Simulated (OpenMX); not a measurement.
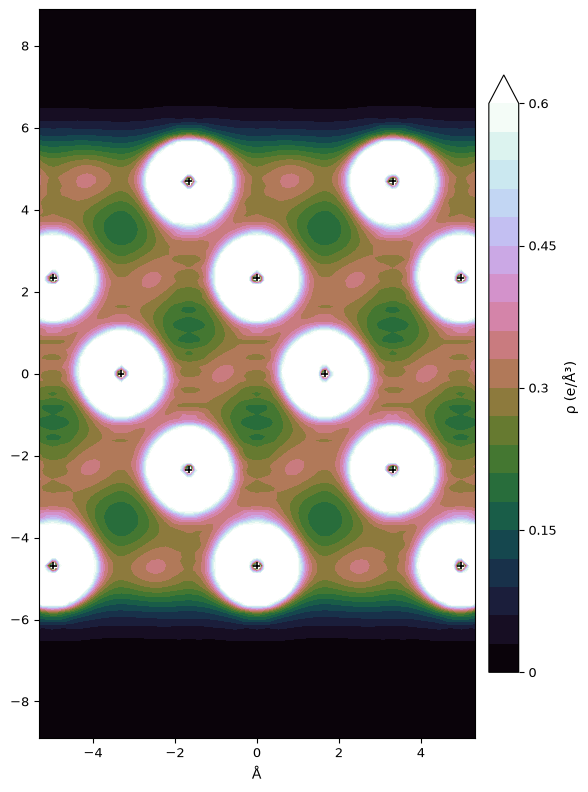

The valence charge density (pseudo) on a plane through atoms (crosses mark nuclei in the plane).

Computed with OpenMX 3.8.5, Kohn-Sham DFT of a periodic cell, PBE, OpenMX 2013 PBE set.

Candidates:
A. W (slab), a = 2.87 Å, b = 2.87 Å, c = 24.38 Å, α = 90.00°, β = 90.00°, γ = 120.00°. 
B. Pd₄Au₃ (slab), a = 2.85 Å, b = 2.85 Å, c = 28.84 Å, α = 90.00°, β = 90.00°, γ = 120.00°. 
C. HfN, a = 4.51 Å, b = 4.51 Å, c = 4.51 Å, α = 90.00°, β = 90.00°, γ = 90.00°. Space group Fm-3m; computed pressure about 8 GPa in this cell.

> Which system is this?

Candidate A: W on the (110) plane of the calculation cell, a cut from vacuum to vacuum, which holds W. W–W (2.87 Å): ρ at the midpoint is about 0.34 e/Å³.

Cost: 3 timed runs behind this (inputs of 2 to 7 atoms) took 86 s to 9.4 min of wall time each, on one thread of Arm Neoverse V1 or Arm Neoverse V2. The hosts were shared with other jobs.
